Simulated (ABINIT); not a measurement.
**WS2: G0W0 calculation (part 3 of 3)**

Continued. System: WS2 (R3m, 3 atoms in the cell). Method: Kohn-Sham DFT of a periodic cell, PBEsol, PseudoDojo NC SR PBEsol v0.4.1 standard, G0W0, no spin polarisation (ABINIT 10.8.3); cutoff 843.55 eV, 5×5×5 k-mesh, fixed occupations. The structure derives from an entry of the Crystallography Open Database.

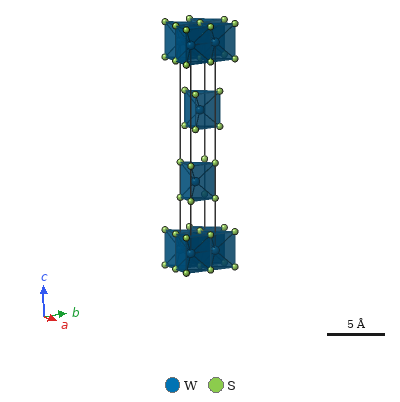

Figure 1. The structure as given in the input (polyhedral view of the cell 3 times as large as that of the calculation, set on its symmetry axes, seen slightly off an axis; polyhedra are completed across the faces of the cell).

## What the program printed, continued
```
 Together with  6 symmetry operations and time-reversal symmetry
 yields   125 points in the full Brillouin Zone.

 setmesh: FFT mesh size selected  =    40x   40x   40
          total number of points  =        64000

 vcoul_init : cutoff-mode = AUXILIARY_FUNCTION
 q-points for optical limit:   1
     1)      0.000010    0.000020    0.000030

 Number of electrons calculated from density =   25.9984; Expected =   26.0000
 average of density, n =  0.072373
 r_s =    1.4886
 omega_plasma =   25.9505 [eV]

 calculating chi0 at frequencies [eV] :
  1    0.000000E+00    0.000000E+00
  2    0.000000E+00    2.595048E+01

--------------------------------------------------------------------------------
  q-point number  1        q = ( 0.000000, 0.000000, 0.000000) [r.l.u.]
--------------------------------------------------------------------------------
 For q-point:  0.000010 0.000020 0.000030
  dielectric constant =  11.6344
  dielectric constant without local fields =  13.4214

  Average fulfillment of the sum rule on Im[epsilon] for q-point    1 :     83.20  [%]
--------------------------------------------------------------------------------
  q-point number  2        q = ( 0.200000, 0.000000, 0.000000) [r.l.u.]
--------------------------------------------------------------------------------
  Average fulfillment of the sum rule on Im[epsilon] for q-point    2 :     89.74  [%]

--------------------------------------------------------------------------------
  q-point number  3        q = ( 0.400000, 0.000000, 0.000000) [r.l.u.]
--------------------------------------------------------------------------------
  Average fulfillment of the sum rule on Im[epsilon] for q-point    3 :     84.73  [%]

--------------------------------------------------------------------------------
  q-point number  4        q = ( 0.200000, 0.200000, 0.000000) [r.l.u.]
--------------------------------------------------------------------------------
  Average fulfillment of the sum rule on Im[epsilon] for q-point    4 :     89.55  [%]

--------------------------------------------------------------------------------
  q-point number  5        q = ( 0.400000, 0.200000, 0.000000) [r.l.u.]
--------------------------------------------------------------------------------
  Average fulfillment of the sum rule on Im[epsilon] for q-point    5 :     85.51  [%]

--------------------------------------------------------------------------------
  q-point number  6        q = (-0.400000, 0.200000, 0.000000) [r.l.u.]
--------------------------------------------------------------------------------
  Average fulfillment of the sum rule on Im[epsilon] for q-point    6 :     83.82  [%]

--------------------------------------------------------------------------------
  q-point number  7        q = (-0.200000, 0.200000, 0.000000) [r.l.u.]
--------------------------------------------------------------------------------
  Average fulfillment of the sum rule on Im[epsilon] for q-point    7 :     85.61  [%]

--------------------------------------------------------------------------------
  q-point number  8        q = ( 0.400000, 0.400000, 0.000000) [r.l.u.]
--------------------------------------------------------------------------------
  Average fulfillment of the sum rule on Im[epsilon] for q-point    8 :     84.69  [%]

--------------------------------------------------------------------------------
  q-point number  9        q = (-0.400000, 0.400000, 0.000000) [r.l.u.]
--------------------------------------------------------------------------------
  Average fulfillment of the sum rule on Im[epsilon] for q-point    9 :     83.86  [%]

--------------------------------------------------------------------------------
  q-point number 10        q = ( 0.200000, 0.200000, 0.200000) [r.l.u.]
--------------------------------------------------------------------------------
  Average fulfillment of the sum rule on Im[epsilon] for q-point   10 :     94.02  [%]

--------------------------------------------------------------------------------
  q-point number 11        q = ( 0.400000, 0.200000, 0.200000) [r.l.u.]
--------------------------------------------------------------------------------
  Average fulfillment of the sum rule on Im[epsilon] for q-point   11 :     88.94  [%]

--------------------------------------------------------------------------------
  q-point number 12        q = (-0.400000, 0.200000, 0.200000) [r.l.u.]
--------------------------------------------------------------------------------
  Average fulfillment of the sum rule on Im[epsilon] for q-point   12 :     84.71  [%]

--------------------------------------------------------------------------------
  q-point number 13        q = (-0.200000, 0.200000, 0.200000) [r.l.u.]
--------------------------------------------------------------------------------
  Average fulfillment of the sum rule on Im[epsilon] for q-point   13 :     84.75  [%]

--------------------------------------------------------------------------------
  q-point number 14        q = ( 0.400000, 0.400000, 0.200000) [r.l.u.]
--------------------------------------------------------------------------------
  Average fulfillment of the sum rule on Im[epsilon] for q-point   14 :     88.63  [%]

--------------------------------------------------------------------------------
  q-point number 15        q = (-0.400000, 0.400000, 0.200000) [r.l.u.]
--------------------------------------------------------------------------------
  Average fulfillment of the sum rule on Im[epsilon] for q-point   15 :     85.46  [%]

--------------------------------------------------------------------------------
  q-point number 16        q = (-0.200000, 0.400000, 0.200000) [r.l.u.]
--------------------------------------------------------------------------------
  Average fulfillment of the sum rule on Im[epsilon] for q-point   16 :     83.81  [%]

--------------------------------------------------------------------------------
  q-point number 17        q = (-0.400000,-0.400000, 0.200000) [r.l.u.]
--------------------------------------------------------------------------------
  Average fulfillment of the sum rule on Im[epsilon] for q-point   17 :     84.68  [%]

--------------------------------------------------------------------------------
  q-point number 18        q = ( 0.400000, 0.400000, 0.400000) [r.l.u.]
--------------------------------------------------------------------------------
  Average fulfillment of the sum rule on Im[epsilon] for q-point   18 :     91.01  [%]

--------------------------------------------------------------------------------
  q-point number 19        q = (-0.400000, 0.400000, 0.400000) [r.l.u.]
--------------------------------------------------------------------------------
  Average fulfillment of the sum rule on Im[epsilon] for q-point   19 :     88.37  [%]

================================================================================
== DATASET  4 ==================================================================

--- !DatasetInfo
iteration_state: {dtset: 4, }
dimensions: {natom: 3, nkpt: 19, mband: 124, nsppol: 1, nspinor: 1, nspden: 1, mpw: 2988, }
cutoff_energies: {ecut:  31.0, pawecutdg:  -1.0, }
electrons: {nelect:   2.60000000E+01, charge:   0.00000000E+00, occopt:   1.00000000E+00, tsmear:   1.00000000E-02, }
meta: {optdriver: 4, gwcalctyp: 0, }
...

 mkfilename : getwfk/=0, take file _WFK from output of DATASET   2.

 mkfilename : getscr/=0, take file _SCR from output of DATASET   3.

 SIGMA: Calculation of the GW corrections

 Based on a program developped by R.W. Godby, V. Olevano, G. Onida, and L. Reining.
 Incorporated in ABINIT by V. Olevano, G.-M. Rignanese, and M. Torrent.

 Real(R)+Recip(G) space primitive vectors, cartesian coordinates (Bohr,Bohr^-1):
 R(1)=  2.9838776  1.7227425 11.6470120  G(1)=  0.1675672  0.0967450  0.0286196
 R(2)= -2.9838776  1.7227425 11.6470120  G(2)= -0.1675672  0.0967450  0.0286196
 R(3)=  0.0000000 -3.4454850 11.6470120  G(3)=  0.0000000 -0.1934899  0.0286196
 Unit cell volume ucvol=  3.5922549E+02 bohr^3
 Angles (23,13,12)=  2.84426739E+01  2.84426739E+01  2.84426739E+01 degrees

--- Pseudopotential description ------------------------------------------------
- pspini: atom type   1  psp file is ./W.upf
  74.00000  14.00000  180301                  znucl, zion, pspdat
12 -116133 3 -1 1396                          pspcod,pspxc,lmax,lloc,mmax
     nproj     2     2     2     2

- pspini: atom type   2  psp file is ./S.upf
  16.00000   6.00000  180301                  znucl, zion, pspdat
12 -116133 2 -1 1146                          pspcod,pspxc,lmax,lloc,mmax
     nproj     2     2     2     0

--------------------------------------------------------------------------------

 ==== K-mesh for the wavefunctions ====
 Number of points in the irreducible wedge :    19
 Reduced coordinates and weights :

     1)     0.00000000E+00  0.00000000E+00  0.00000000E+00       0.00800
     2)     2.00000000E-01  0.00000000E+00  0.00000000E+00       0.04800
     3)     4.00000000E-01  0.00000000E+00  0.00000000E+00       0.04800
     4)     2.00000000E-01  2.00000000E-01  0.00000000E+00       0.04800
   [... 15 further points ...]

 Together with  6 symmetry operations and time-reversal symmetry
 yields   125 points in the full Brillouin Zone.

 ==== Q-mesh for screening function ====
 Number of points in the irreducible wedge :    19
 Reduced coordinates and weights :

     1)     0.00000000E+00  0.00000000E+00  0.00000000E+00       0.00800
     2)     2.00000000E-01  0.00000000E+00  0.00000000E+00       0.04800
     3)     4.00000000E-01  0.00000000E+00  0.00000000E+00       0.04800
     4)     2.00000000E-01  2.00000000E-01  0.00000000E+00       0.04800
   [... 15 further points ...]

 Together with  6 symmetry operations and time-reversal symmetry
 yields   125 points in the full Brillouin Zone.

 vcoul_init : cutoff-mode = AUXILIARY_FUNCTION
 q-points for optical limit:   1
     1)      0.000010    0.000020    0.000030
 setmesh: FFT mesh size selected  =    64x   64x   64
          total number of points  =       262144

 Number of electrons calculated from density =   26.0000; Expected =   26.0000
 average of density, n =  0.072378
 r_s =    1.4886
 omega_plasma =   25.9513 [eV]

 === KS Band Gaps ===
  >>>> For spin  1
   Minimum direct gap =   2.3210 [eV], located at k-point      :   0.4000  0.4000  0.4000
   Fundamental gap    =   1.0691 [eV], Top of valence bands at :   0.4000  0.4000  0.4000
                                       Bottom of conduction at :  -0.2000  0.2000  0.0000
 SIGMA fundamental parameters:
 PLASMON POLE MODEL  1
 number of plane-waves for SigmaX                 2963
 number of plane-waves for SigmaC and W            399
 number of plane-waves for wavefunctions          2963
 number of bands                                   124
 number of independent spin polarizations            1
 number of spinorial components                      1
 number of k-points in IBZ                          19
 number of q-points in IBZ                          19
 number of symmetry operations                       6
 number of k-points in BZ                          125
 number of q-points in BZ                          125
 number of frequencies for dSigma/dE                 9
 frequency step for dSigma/dE [eV]                0.25
 number of omega for Sigma on real axis              0
 max omega for Sigma on real axis  [eV]           0.00
 zcut for avoiding poles [eV]                     0.10

 EPSILON^-1 parameters (SCR file):
 dimension of the eps^-1 matrix on file            399
 dimension of the eps^-1 matrix used               399
 number of plane-waves for wavefunctions          1415
 number of bands                                   124
 number of q-points in IBZ                          19
 number of frequencies                               2
 number of real frequencies                          1
 number of imag frequencies                          1

 matrix elements of self-energy operator (all in [eV])

 Perturbative Calculation

--- !SelfEnergy_ee
iteration_state: {dtset: 4, }
kpoint     : [   0.400,    0.400,    0.400, ]
spin       : 1
KS_gap     :    2.321
QP_gap     :    2.852
Delta_QP_KS:    0.531
data: !SigmaeeData |
     Band     E0 <VxcDFT>   SigX SigC(E0)      Z dSigC/dE  Sig(E)    E-E0       E
       13   9.410 -15.495 -16.335   0.623   0.783  -0.278 -15.665  -0.170   9.239
       14  11.731 -15.080 -10.527  -4.092   0.784  -0.276 -14.719   0.361  12.092
       15  11.731 -15.080 -10.527  -4.092   0.784  -0.276 -14.719   0.361  12.092
...

--- !SelfEnergy_ee
iteration_state: {dtset: 4, }
kpoint     : [  -0.200,    0.200,    0.000, ]
spin       : 1
KS_gap     :    2.524
QP_gap     :    3.111
Delta_QP_KS:    0.587
data: !SigmaeeData |
     Band     E0 <VxcDFT>   SigX SigC(E0)      Z dSigC/dE  Sig(E)    E-E0       E
       13   7.955 -15.251 -16.817   1.294   0.782  -0.279 -15.464  -0.213   7.742
       14  10.479 -14.350 -10.192  -3.686   0.793  -0.261 -13.976   0.374  10.853
...

== END DATASET(S) ==============================================================
================================================================================

 -outvars: echo values of variables after computation  --------
            acell      1.2145956366E+01  1.2145956366E+01  1.2145956366E+01 Bohr
           etotal1    -9.7964443891E+01
           etotal3     0.0000000000E+00
           etotal4     0.0000000000E+00
            fcart1     1.4220159177E-18 -2.7610712626E-18 -1.1595131258E-02
                      -1.7731009995E-18  1.6915331274E-18  7.0567741604E-03
                       3.5108508181E-19  1.0695381352E-18  4.5383570979E-03
            fcart3     0.0000000000E+00  0.0000000000E+00  0.0000000000E+00
                       0.0000000000E+00  0.0000000000E+00  0.0000000000E+00
                       0.0000000000E+00  0.0000000000E+00  0.0000000000E+00
            fcart4     0.0000000000E+00  0.0000000000E+00  0.0000000000E+00
                       0.0000000000E+00  0.0000000000E+00  0.0000000000E+00
                       0.0000000000E+00  0.0000000000E+00  0.0000000000E+00
            rprim      2.4566839060E-01  1.4183671150E-01  9.5892095040E-01
                      -2.4566839060E-01  1.4183671150E-01  9.5892095040E-01
                       0.0000000000E+00 -2.8367342290E-01  9.5892095040E-01
           strten1     3.3766876672E-05  3.3766874821E-05  2.1169306403E-07
                      -2.0393665807E-13  0.0000000000E+00  0.0000000000E+00
           strten3     0.0000000000E+00  0.0000000000E+00  0.0000000000E+00
                       0.0000000000E+00  0.0000000000E+00  0.0000000000E+00
           strten4     0.0000000000E+00  0.0000000000E+00  0.0000000000E+00
                       0.0000000000E+00  0.0000000000E+00  0.0000000000E+00
           xangst      0.0000000000E+00  0.0000000000E+00  0.0000000000E+00
                      -1.5194780938E-16  3.7342966623E-10  1.0742690000E+01
                       9.2771436933E-17  4.8224490253E-10  1.3873047000E+01
             xred      0.0000000000E+00  0.0000000000E+00  0.0000000000E+00
                       5.8100000000E-01  5.8100000000E-01  5.8100000000E-01
                       7.5030000000E-01  7.5030000000E-01  7.5030000000E-01
 Calculation completed.
```

The run was set up as follows.

## The input
```
ndtset 4

pp_dirpath "./"
pseudos "W.upf, S.upf"

acell 6.4273633094 6.4273633094 6.4273633094 Angstrom
rprim
     0.2456683906     0.1418367115     0.9589209504
    -0.2456683906     0.1418367115     0.9589209504
     0.0000000000    -0.2836734229     0.9589209504
ntypat 2
znucl 74 16
natom 3
typat 1 2 2
xred
            0.0            0.0            0.0
   0.5810000000   0.5810000000   0.5810000000
   0.7503000000   0.7503000000   0.7503000000

ecut 31.0

kptopt 1
ngkpt 5 5 5
nshiftk 1
shiftk 0.0 0.0 0.0
istwfk *1

ixc -116133

occopt 1

nstep 80
diemac 6.0

iomode 3
prteig 0
prtebands 0

nband1 13
tolvrs1 1.0e-12
prtden1 1
prtwf1 0

iscf2 -2
getden2 1
nband2 136
nbdbuf2 12
tolwfr2 1.0e-12
nstep2 120
prtden2 0

optdriver3 3
getwfk3 2
nband3 124
ecuteps3 8.0
ecutwfn3 19.0
inclvkb3 2
ppmodel3 1

optdriver4 4
getwfk4 2
nband4 124
ecuteps4 8.0
ecutsigx4 31.0
ecutwfn4 31.0
symsigma4 1
getscr4 3
ppmodel4 1
gw_qprange4 0
```

Launched with:
```bash
mpirun --bind-to none -np 4 abinit run.abi > log 2>&1
```

## Key numbers

| quantity | value |
| --- | --- |
| outcome | converged |
| space group (tolerance 0.01 Å) | R3m (160) |
| electrons treated | 26 |
| quasiparticle gap | 1.61 eV |
| gap on the k-point mesh | 1.07 eV |
| hardware | 4 threads of Arm Neoverse V1, 24 GiB of memory available, shared host |
| wall time | 14 min (CPU time 55 min) |
| peak memory | 4.6 GiB |

## Remarks

Further notes kept with the run: Slow version without MPI-IO support. Processors send data to master. Points of doubt noted for this run: bands and screening cutoff small; cutoff too low for stress; k mesh coarse for many body. Spin–orbit coupling is left out, which matters for W.
